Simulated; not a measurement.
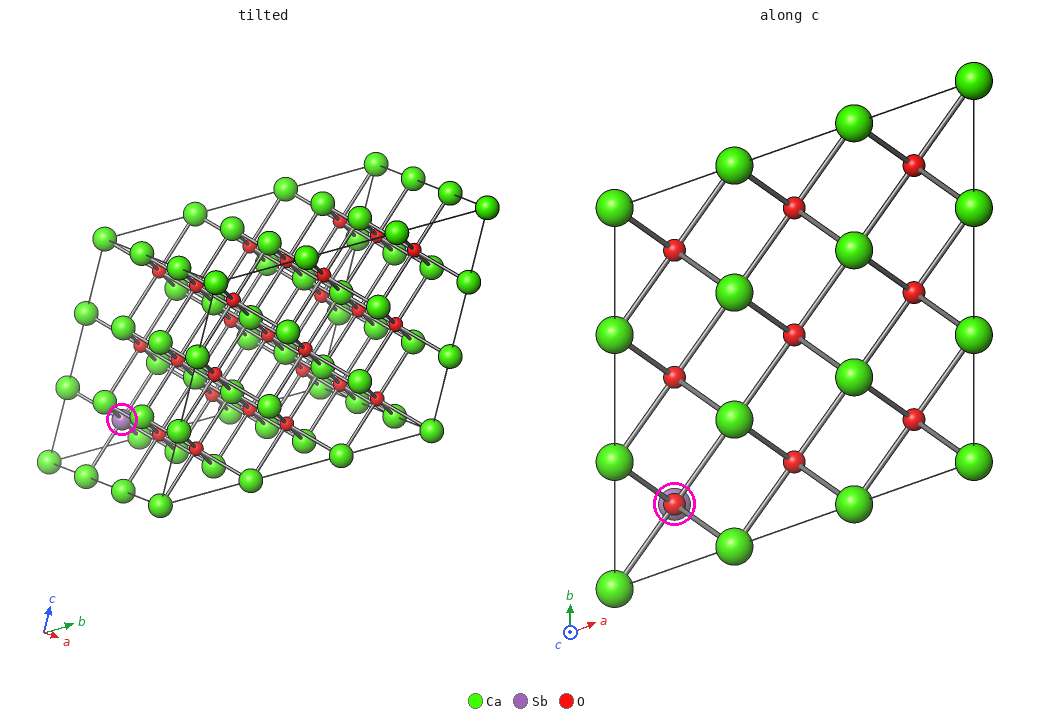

An orthographic ball-and-stick view of the structure, slightly off an axis and along the c axis. The lines enclose the simulation cell; boundary atoms appear with their images.

Size of the cell: a = 10.21 Å, b = 10.21 Å, c = 10.21 Å, α = 60.00°, β = 60.00°, γ = 60.00°.

The composition is Ca$_{27}$SbO$_{26}$.

Q: What are the crystal system and the lattice centring?

A: Face-centred cubic.

Q: One atom is circled. What is it, and what surrounds it?

A: It is the only antimony atom in the cell, bonded to six Ca in an octahedral arrangement at about 2.4 Å.

Q: To which atoms is each O bonded?

A: Six Ca in an octahedral arrangement at about 2.4 Å.

Q: Is the bonded network molecular, chain-like, layered or three-dimensional?

A: The bonds build a three-dimensional framework.

The structure comes from a measured structure from the Crystallography Open Database, repeated into a supercell with a point defect put in. Earlier steps of the study may have refined or changed the cell and positions. A calculation with the program used it as input.

At this level of theory the cell isn't at rest (compressed, at 8 GPa and force components up to 6.5 eV/Å), so its distances can differ from those at equilibrium, the more so the softer the solid.

Cost: a run of the calculation behind this (54 atoms in its input) needed 66 s on 4 threads of Arm Neoverse V1, with a peak memory of 3.6 GiB. Launch command: `dft run input.yaml --threads 4 --pin off --max-ram 8192MiB --backend cpu --events-out ev --progress --plain --runs-dir out`. The host was shared, so the time is rough. The program was a development build.
